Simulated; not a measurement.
# Bi₂Te₃: geometry relaxation (part 2 of 2)

Continued. System: Bi₂Te₃ (slab, 10 atoms in the cell). Method: DFT r2SCAN, scalar-relativistic, plane waves, PAW, no spin polarisation; cutoff 500 eV, 6×6×1 k-mesh, Gaussian smearing of 0.05 eV. The structure derives from an entry of the Crystallography Open Database.

Geometry of the input (Å; fractional positions):
```
4.4193  0.0000  0.0000
-2.2097  3.8272  0.0000
0.0000  0.0000  33.2727
Te 0.0000  0.0000  0.2254
Bi 0.3333  0.6667  0.2767
Te 0.6667  0.3333  0.3383
Bi 0.0000  0.0000  0.4000
Te 0.3333  0.6667  0.4512
Te 0.6667  0.3333  0.5488
Bi 0.0000  0.0000  0.6000
Te 0.3333  0.6667  0.6617
Bi 0.6667  0.3333  0.7233
Te 0.0000  0.0000  0.7746
```

```
WARN: The output density's exchange-correlation potential varies sharply where the density is thin. Do not read a vacuum level from v_tot or v_xc, or from such a field of the output density. On a cell that repeats whose density bears no net charge and no dipole along the vacuum's axis use v_es (v_loc + v_h of the components); under efield.dipole_correction with no amplitude use v_es + v_field, which holds any external_charges[].barrier, or the levels of the report's work_function block, which leave it out; under a non-zero efield.amplitude the vacuum is tilted and has no level; on a cell that repeats and bears such a dipole with no correction it is tilted too, and efield.dipole_correction with no amplitude gives each side of its ramp a level where efield: is served; in a cell that repeats whose density bears a net charge (total_charge, or a fill off its count) it is curved and has none; of a slab under crystal.periodic whose density bears no net charge use v_es, which has a level on each side, short of where the two are joined; of another it falls or rises all the way out and has none; of a slab beside external_charges read slab_vacuum_level instead, which it has where they leave it neutral. The grid or the basis barely resolves most such structure, and the values can differ between equally converged runs; as a rule a tighter scf.convergence.dr2_threshold does not remove it. Where the density itself ripples (under the LDA too) a higher basis.ecutwfc lessens it. The files hold the spikes' plane waves up to the density's cutoff. Files: v_tot_of_output_density and the like, and their columns of v_z.tsv (output.write_potential); v_xc_of_output_density and the like, and their columns of v_comp_z.tsv (output.write_potential_components). Measured: with its Gaussian average of σ = 0.25 Å subtracted twice, the exchange-correlation potential is over 0.1 eV at 2513 of the grid points where the equally averaged density (valence and model cores) is under 1e-3 e/Å³, and 1.86 eV at the most among them, at an averaged density of 5.0e-9 e/Å³. The input density's (outcome.potential() and, of a run that writes arrays, v_tot and v_xc) is over 0.1 eV, so measured, at 1147 points of its own thin density, 0.183 eV at the most. See output.write_potential in the manual, Limitations
SCF converged after 2 iterations
Free energy (F): -91615.782460 eV
Harris-Foulkes:  -91615.782460 eV  (|F-HF|=2.12e-8)
Internal energy: -91615.782460 eV  (E = F + TS)
E sigma→0 (E₀):  -91615.782460 eV
Fermi energy:    3.553950 eV
Dipole field:    D = 0.000023 V/Å  (p = 0.000072 e·Å, saw-weighted, corrected)
Work function:   Φ+ = 4.9574 eV   Φ− = 4.9582 eV
Levels:          The Fermi level and band energies are counted from a zero that moves with the ramp; work functions are not
--- Per-component energies (eV) ---
  E_band       = -2974.441655
  E_kinetic    = 2278.450420
  E_local      = -113958.413177  (includes V_loc(G=0)·N_el)
  E_nonlocal   = 389.082978
  E_hartree    = 56529.224411
  E_xc         = -1253.758873
  E_vxc        = -1294.509722  (∫ρ·V_xc dr)
  E_paw        = -70872.477813  (= ΣΔE_a)
  E_vpaw       = -3531.783282  (= ΣTr[D̂ρ^β])
  E_aug_tail   = -0.001358  (compensation charges beyond the density's cutoff)
  E_vtau       = 84.326666  (kinetic-family band-sum trace: ∫τ·v_τ [+ j·A + Jᵃ·Aᵃ] dr)
  E_efield     = 0.000000  (sawtooth field / dipole correction)
  E_vefield    = 0.000000  (∫n·V_field dr)
  E_ewald      = 35266.899632
  E_core_change = 5.211322  (= ΣΔE_core)
  E_smearing   = -0.000000  (= −TS)
  E_closure    = 0.000000  (closes the sum)
  Σ components = -91615.782460   (vs F -91615.782460, Δ=0.00e0)
--- Forces (eV/Å), atoms counted from 1 ---
  atom   1  Te    -0.00000000    -0.00000000     0.00050795
  atom   2  Bi     0.00000000     0.00000000    -0.00098912
  atom   3  Te     0.00000000    -0.00000000     0.00104194
  atom   4  Bi    -0.00000000     0.00000000    -0.00051947
  atom   5  Te     0.00000000     0.00000000    -0.00046042
  atom   6  Te    -0.00000000    -0.00000000     0.00077333
  atom   7  Bi     0.00000000     0.00000000    -0.00022095
  atom   8  Te     0.00000000     0.00000000    -0.00016129
  atom   9  Bi    -0.00000000    -0.00000000     0.00021586
  atom  10  Te     0.00000000     0.00000000    -0.00018409
  max |Σ_I F_I| component: 3.75e-6 eV/Å
--- Band table (eV; the first three rows and the last of 7) ---
  k-point 0: bands = ["-33.9579", "-33.9579", "-33.9575", "-33.9575", "-33.9444", "-33.9444", "-33.9437", "-33.9437", "-33.9423", "-33.9423", "-33.9417", "-33.9417", "-33.9372", "-33.9371", "-33.9203", "-33.9203", "-33.9197", "-33.9197", "-33.9098", "-33.9093", "-33.7908", "-33.7905", "-33.7848", "-33.7848", "-33.7846", "-33.7846", "-33.7511", "-33.7511", "-33.7508", "-33.7508", "-20.5999", "-20.5999", "-20.5994", "-20.5994", "-20.5906", "-20.5901", "-20.5868", "-20.5868", "-20.5864", "-20.5864", "-20.5822", "-20.5822", "-20.5822", "-20.5822", "-20.5746", "-20.5746", "-20.5701", "-20.5701", "-20.5700", "-20.5700", "-10.1808", "-10.1556", "-9.6996", "-9.6458", "-7.9502", "-7.8577", "-6.0559", "-5.8605", "-4.8291", "-4.6758", "0.9438", "1.2610", "1.6064", "1.6064", "1.6270", "1.6270", "1.6996", "1.8372", "1.8372", "1.8868", "1.8868", "2.2448", "2.3088", "2.4372", "2.4372", "2.4868", "2.4868", "3.0553", "4.0526", "4.1462", "4.4927", "4.4927", "4.5907", "4.5907", "5.4321", "5.4791", "5.4891", "5.4891", "5.5874", "5.5874", "8.3007", "8.4734", "8.8704", "8.9694"]
  k-point 1: bands = ["-33.9579", "-33.9576", "-33.9575", "-33.9572", "-33.9445", "-33.9445", "-33.9438", "-33.9436", "-33.9423", "-33.9420", "-33.9417", "-33.9414", "-33.9371", "-33.9369", "-33.9204", "-33.9203", "-33.9198", "-33.9197", "-33.9097", "-33.9091", "-33.7906", "-33.7904", "-33.7849", "-33.7848", "-33.7847", "-33.7846", "-33.7511", "-33.7508", "-33.7508", "-33.7505", "-20.6023", "-20.6018", "-20.5974", "-20.5969", "-20.5892", "-20.5887", "-20.5877", "-20.5873", "-20.5865", "-20.5860", "-20.5847", "-20.5846", "-20.5799", "-20.5799", "-20.5730", "-20.5729", "-20.5710", "-20.5709", "-20.5695", "-20.5695", "-9.9352", "-9.9107", "-9.4702", "-9.4186", "-7.8108", "-7.7256", "-6.1445", "-5.9859", "-5.2025", "-5.0987", "0.0464", "0.1250", "0.5819", "0.9678", "1.0039", "1.0321", "1.0536", "1.0676", "1.3887", "1.4890", "1.5700", "1.9444", "2.3809", "2.4848", "2.5358", "2.5603", "2.7908", "2.9579", "4.4262", "4.6111", "4.8434", "4.9620", "4.9732", "5.2454", "5.7600", "5.8250", "5.8958", "6.0079", "6.3882", "6.5148", "8.3104", "8.3604", "8.6868", "8.8292"]
  k-point 2: bands = ["-33.9578", "-33.9575", "-33.9571", "-33.9566", "-33.9447", "-33.9446", "-33.9440", "-33.9435", "-33.9422", "-33.9416", "-33.9414", "-33.9408", "-33.9367", "-33.9366", "-33.9205", "-33.9203", "-33.9200", "-33.9197", "-33.9094", "-33.9088", "-33.7903", "-33.7901", "-33.7851", "-33.7849", "-33.7849", "-33.7846", "-33.7510", "-33.7508", "-33.7502", "-33.7499", "-20.6079", "-20.6074", "-20.5944", "-20.5939", "-20.5915", "-20.5912", "-20.5901", "-20.5899", "-20.5839", "-20.5839", "-20.5834", "-20.5834", "-20.5773", "-20.5772", "-20.5741", "-20.5741", "-20.5676", "-20.5676", "-20.5664", "-20.5664", "-9.2364", "-9.2155", "-8.8481", "-8.8066", "-7.5620", "-7.5074", "-6.6019", "-6.5213", "-6.0948", "-6.0434", "-1.1913", "-1.0828", "-0.2679", "-0.1125", "0.3135", "0.3659", "0.4065", "0.4458", "0.9439", "1.0407", "1.0924", "1.4243", "1.7541", "2.1526", "2.3174", "2.3440", "2.4271", "2.6323", "4.5429", "4.8191", "5.1455", "5.2924", "5.3457", "5.7469", "6.2802", "6.3863", "6.5542", "6.7339", "7.3430", "7.4878", "7.5413", "7.8019", "9.0371", "9.2839"]
  k-point 6: bands = ["-33.9574", "-33.9570", "-33.9569", "-33.9569", "-33.9449", "-33.9443", "-33.9442", "-33.9435", "-33.9416", "-33.9415", "-33.9411", "-33.9409", "-33.9365", "-33.9364", "-33.9205", "-33.9205", "-33.9199", "-33.9199", "-33.9091", "-33.9086", "-33.7901", "-33.7899", "-33.7851", "-33.7851", "-33.7849", "-33.7849", "-33.7504", "-33.7504", "-33.7501", "-33.7501", "-20.6049", "-20.6044", "-20.5998", "-20.5994", "-20.5879", "-20.5878", "-20.5862", "-20.5862", "-20.5857", "-20.5857", "-20.5827", "-20.5823", "-20.5823", "-20.5823", "-20.5688", "-20.5687", "-20.5687", "-20.5687", "-20.5668", "-20.5668", "-7.8500", "-7.8495", "-7.8382", "-7.8326", "-7.4892", "-7.4891", "-7.4802", "-7.4800", "-7.4709", "-7.4703", "-1.2629", "-1.2627", "-0.7890", "-0.7640", "-0.7637", "-0.7105", "-0.2398", "-0.2395", "0.4873", "0.5507", "0.5508", "0.6385", "1.7189", "1.7191", "2.3004", "2.4725", "2.4729", "2.5934", "5.0709", "5.0711", "5.5013", "5.7424", "5.7426", "5.8399", "7.0361", "7.0363", "7.4651", "7.6771", "7.6773", "7.7116", "9.3405", "9.7061", "9.7064", "9.8711"]
--- Relaxed structure (3 steps of the walk, 3 accepted, 0 SCFs on fresh bases) ---
  F+E_penalty+E_count = -91615.78246009 eV   max|allowed force component| = 9.801e-4 eV/Å
  atoms:
    - { symbol: Te, position: [8.144468057044049e-20, -2.2141597718974826e-34, 0.22546867935969606] }
    - { symbol: Bi, position: [0.3333333333333333, 0.6666666666666666, 0.2765573154776956] }
    - { symbol: Te, position: [0.6666666666666666, 0.3333333333333333, 0.3382616226628047] }
    - { symbol: Bi, position: [-2.617449299160328e-19, -2.5496385252152828e-34, 0.39980165598531536] }
    - { symbol: Te, position: [0.3333333333333333, 0.6666666666666666, 0.45120389965001084] }
    - { symbol: Te, position: [0.6666666666666666, 0.3333333333333333, 0.5487957429442367] }
    - { symbol: Bi, position: [2.642224592687446e-19, 2.8180215278695226e-34, 0.60020012239949] }
    - { symbol: Te, position: [0.3333333333333333, 0.6666666666666666, 0.6617352201202774] }
    - { symbol: Bi, position: [0.6666666666666666, 0.3333333333333333, 0.7234446348660666] }
    - { symbol: Te, position: [-8.174295889722042e-20, 4.696702546449203e-35, 0.7745311065344072] }
```

## Trajectory as extended XYZ (Å, eV, eV/Å), 3 frames, from step=1 to step=3
```
10
Lattice="4.4193 0.0000 0.0000 -2.2097 3.8272 0.0000 0.0000 0.0000 33.2727" Properties=species:S:1:pos:R:3:forces:R:3 step=1 energy=-91615.78210
Te    0.0000    0.0000    7.5000    0.0000   0.0000   0.0295
Bi    0.0000    2.5515    9.2052    0.0000   0.0000  -0.0295
Te    2.2096    1.2757   11.2570    0.0000   0.0000   0.0116
Bi    0.0000    0.0000   13.3087    0.0000   0.0000  -0.0375
Te    0.0000    2.5515   15.0139    0.0000   0.0000   0.0246
Te    2.2096    1.2757   18.2588    0.0000   0.0000  -0.0249
Bi    0.0000    0.0000   19.9640    0.0000   0.0000   0.0391
Te    0.0000    2.5515   22.0157    0.0000   0.0000  -0.0130
Bi    2.2096    1.2757   24.0675    0.0000   0.0000   0.0311
Te    0.0000    0.0000   25.7727    0.0000   0.0000  -0.0299
10
Lattice="4.4193 0.0000 0.0000 -2.2097 3.8272 0.0000 0.0000 0.0000 33.2727" Properties=species:S:1:pos:R:3:forces:R:3 step=2 energy=-91615.78218
Te    0.0000    0.0000    7.5057    0.0000   0.0000  -0.0299
Bi    0.0000    2.5515    9.2004    0.0000   0.0000   0.0219
Te    2.2096    1.2757   11.2523    0.0000   0.0000   0.0000
Bi    0.0000    0.0000   13.2970    0.0000   0.0000   0.0289
Te    0.0000    2.5515   15.0113    0.0000   0.0000  -0.0195
Te    2.2096    1.2757   18.2614    0.0000   0.0000   0.0204
Bi    0.0000    0.0000   19.9758    0.0000   0.0000  -0.0311
Te    0.0000    2.5515   22.0201    0.0000   0.0000   0.0024
Bi    2.2096    1.2757   24.0725    0.0000   0.0000  -0.0241
Te    0.0000    0.0000   25.7669    0.0000   0.0000   0.0310
10
Lattice="4.4193 0.0000 0.0000 -2.2097 3.8272 0.0000 0.0000 0.0000 33.2727" Properties=species:S:1:pos:R:3:forces:R:3 step=3 energy=-91615.78246
Te    0.0000    0.0000    7.5019    0.0000   0.0000   0.0005
Bi    0.0000    2.5515    9.2018    0.0000   0.0000  -0.0009
Te    2.2096    1.2757   11.2549    0.0000   0.0000   0.0010
Bi    0.0000    0.0000   13.3025    0.0000   0.0000  -0.0004
Te    0.0000    2.5515   15.0128    0.0000   0.0000  -0.0005
Te    2.2096    1.2757   18.2599    0.0000   0.0000   0.0008
Bi    0.0000    0.0000   19.9703    0.0000   0.0000  -0.0003
Te    0.0000    2.5515   22.0177    0.0000   0.0000  -0.0001
Bi    2.2096    1.2757   24.0709    0.0000   0.0000   0.0001
Te    0.0000    0.0000   25.7707    0.0000   0.0000  -0.0002
```

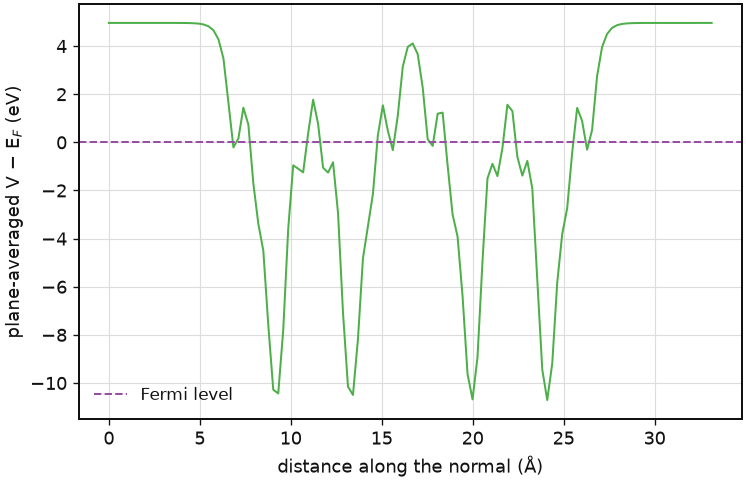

*Plane average of the electrostatic potential energy of an electron across the cell, from the Fermi level.*

The vacuum level lies 4.96 eV above the Fermi level.

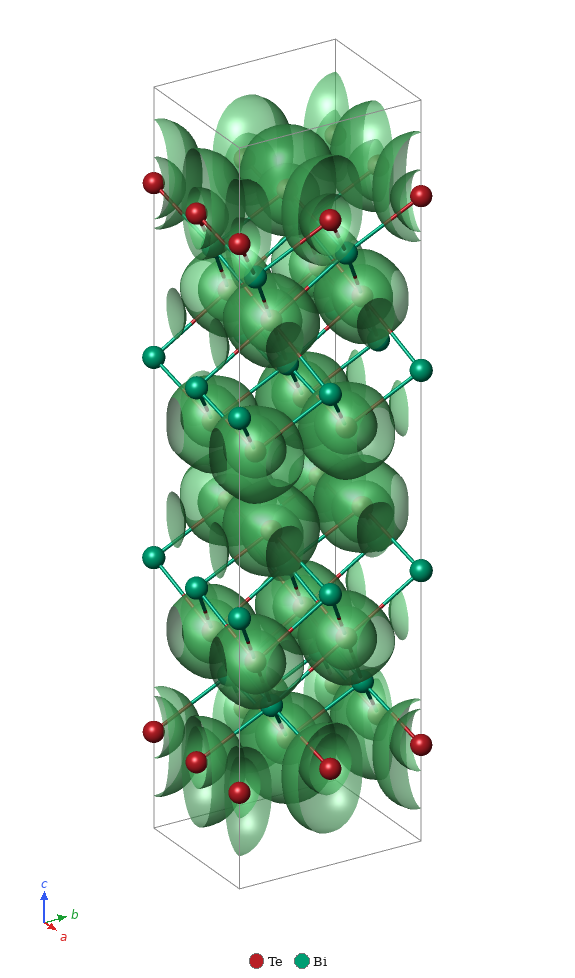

*Isosurface of the electron localisation function at 0.55 (green), seen slightly off an axis. Only the valence region is drawn (cores and ρ < 0.01 e/Å³ removed). Sticks mark near contacts.*

Counts are for one cell; the picture repeats the cell along the surface. Along the contacts the grid gives the following. Bi–Te (3.07 Å): the ELF peaks at about 0.70 in the valence shell of Te, 1.3 Å from its nucleus, and drops to about 0.35 between the two atoms. Bi–Te (3.27 Å): the ELF peaks at about 0.65 in the valence shell of Te, 1.3 Å from its nucleus, and drops to about 0.30 between the two atoms. The plotted fields are those of the smooth pseudo-waves, so they aren't physical inside the PAW spheres.

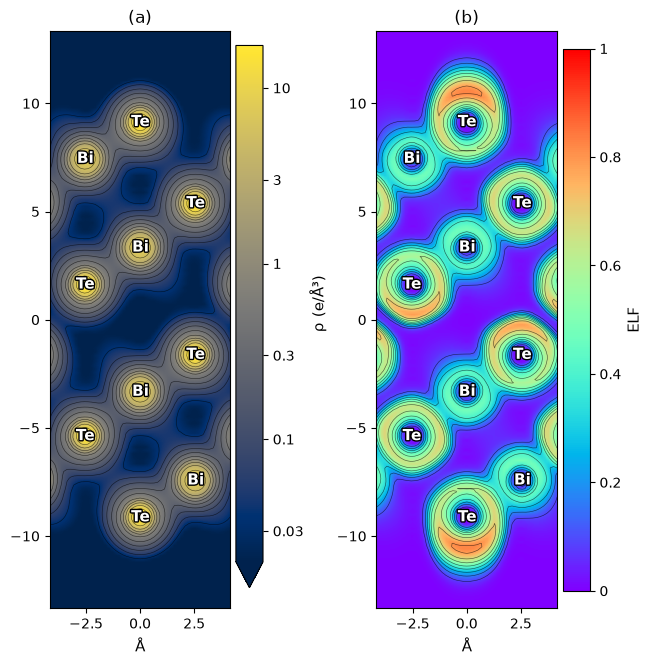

*(a) valence charge density (pseudo); (b) ELF on the (110) plane of the calculation cell, a cut from vacuum to vacuum.*

Atoms in the plane: Te and Bi. Bi–Te (3.07 Å): ρ is about 0.3 e/Å³ halfway; the ELF peaks at about 0.70 in the valence shell of Te, 1.3 Å from its nucleus, and drops to about 0.35 between the two atoms. Bi–Te (3.27 Å): ρ is about 0.2 e/Å³ halfway; the ELF peaks at about 0.65 in the valence shell of Te, 1.3 Å from its nucleus, and drops to about 0.30 between the two atoms. The density dies away to nearly zero in the vacuum. The strong features right at Bi lie inside the PAW spheres (semicore, d or f shells) and say nothing about bonding.

Cost: the r2SCAN relaxation behind this (10 atoms in its input) took 3.4 min on 2 threads of Intel Xeon at 2.7 GHz, with a peak memory of 2.2 GiB. Launch command: `dft run input.yaml --threads 2 --pin off --max-ram 5120MiB --backend cpu --events-out ev --progress --plain --runs-dir out`. The host was shared, so the time is rough. The program was a development build.
